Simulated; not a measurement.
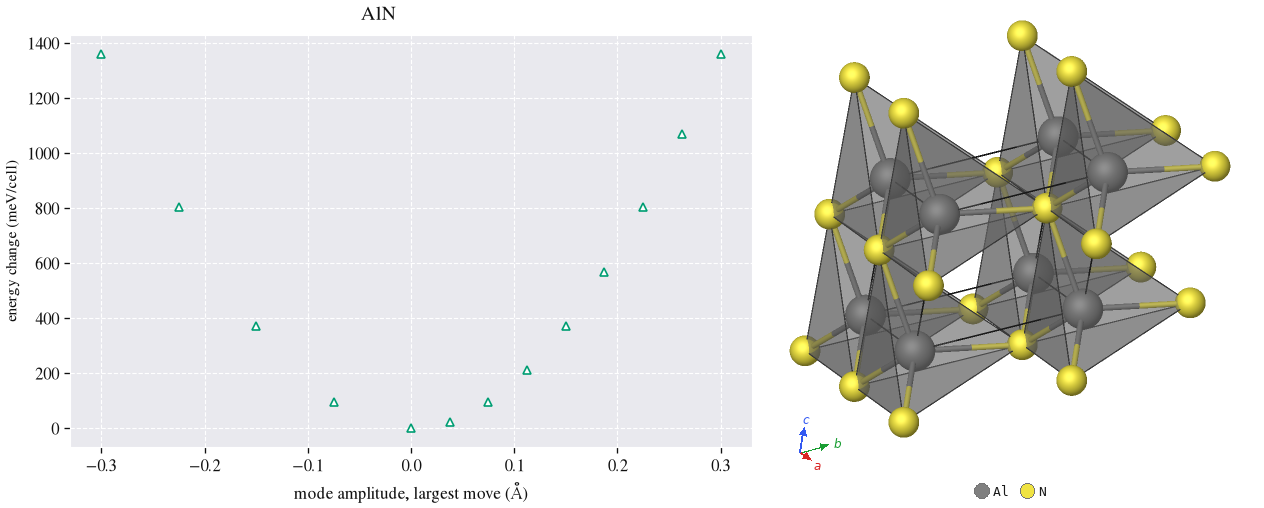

The figure shows the energy change against mode amplitude for AlN, space group F-43m (No. 216). The cell is drawn beside the plot.

Starting cell:
```
CELL_PARAMETERS angstrom
0.00000 2.18399 2.18399
2.18399 0.00000 2.18399
2.18399 2.18399 0.00000
ATOMIC_POSITIONS crystal
Al 0.00000 0.00000 0.00000
N 0.75000 0.75000 0.75000
```

Displacement pattern for amplitude 1 (x, y, z for each atom, in the order of the cell):
| atom | x | y | z |
| --- | --- | --- | --- |
| Al1 | 0.00 | 0.00 | −0.52 |
| N2 | 0.00 | 0.00 | 1.00 |

Computed with an electronic-structure code: a normal mode of the cell frozen into a crystal at growing amplitude, by plane-wave density functional theory with PAW datasets, free energies less that of the undisturbed cell; scalar-relativistic. Level: PBE, no spin polarisation.

wave cutoff 420 eV; k mesh 10×10×10; occupations Gaussian; smearing width 0.05 eV; k shift (0, 0, 0) (mesh steps); start as given.

The points at mode amplitude −0.225, −0.075, 0.15 and 0.3 follow from computed ones by symmetry.

Does the undistorted structure sit at the bottom of the curve?

Answer. Yes: the energy rises on both sides of the starting structure, which is therefore a minimum along this path.

What does the calculation give for the harmonic force constant k (E = k x²/2 near the start)?

Answer. 33.8 eV/Å².

What does the calculation give for the phonon wavenumber?

Answer. 657 cm⁻¹.

Keep in mind: reference crystal is not relaxed.

Timing: 9 of the runs behind this (PBE single point; inputs of 2 atoms) took 0.73 to 1.6 s of wall time each (median 1.6 s), on 1 to 2 threads of Intel Xeon 6975P-C (Granite Rapids) or Intel Xeon Platinum 8259CL (Skylake/Cascade Lake). Launch command of the longest: `dft run input.yaml --threads 2 --pin off --max-ram 5120MiB --backend cpu --events-out ev --progress --plain --runs-dir out`. The hosts were shared, so the times are rough. The program was a development build.
